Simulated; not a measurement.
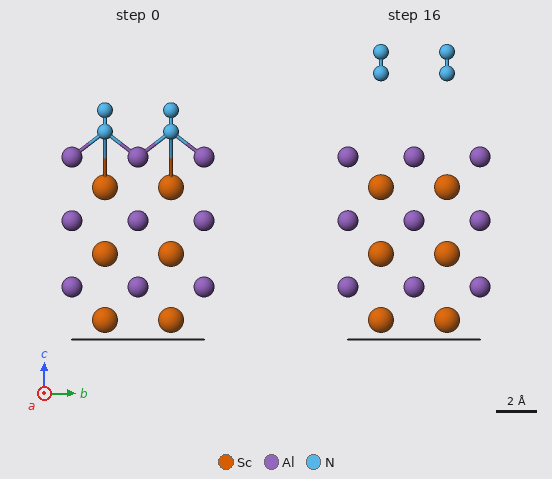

The structure of a slab of composition Sc3Al3N2 (cut from the Pm-3m phase) before (left) and after (right) a constrained relaxation, at one scale.

The picture is a ball-and-stick view of the 2 × 2 repeat of the cell, outlined in the plane, without the vacuum, seen along the a axis.

Case: N2 put at a bridge Al-Al site. The slab is the (1 0 0) face of ScAl with N2 on it. 3 atoms are held fixed.

Level of theory: DFT PBE, scalar-relativistic, plane waves, PAW. (plane-wave cutoff 420 eV; k-point mesh 9 × 9 × 1; occupations gaussian; smearing width 0.1 eV; no spin polarisation; dipole correction; atoms relaxed in a fixed cell; force threshold 0.03 eV/Å; at most 70 steps)

Summarise the run.

The energy falls by 1.491 eV per cell of the calculation in 16 geometry steps. The largest force component goes from 7.1 to 0.0015 eV/Å. The largest moves, 2.98 Å, are those of N atoms. By element the largest moves are N 2.98 Å, Al 0.01 Å, Sc 0.01 Å. The cell stays as it was. Near-neighbour distances that change, for instance: N–Sc 3.311 → 6.060 Å, Al–N 2.132 → 4.592 Å. Bonds break: Al–N (2.13 → 4.59 Å). The run took 4.3 min on 1 thread of Intel(R) Xeon(R) 6975P-C (Granite Rapids), on a shared host, peak memory 0.62 GiB.

Limits of the set-up: the periodic images lie only 3.4 Å apart, so the values are limited by the cell's size.
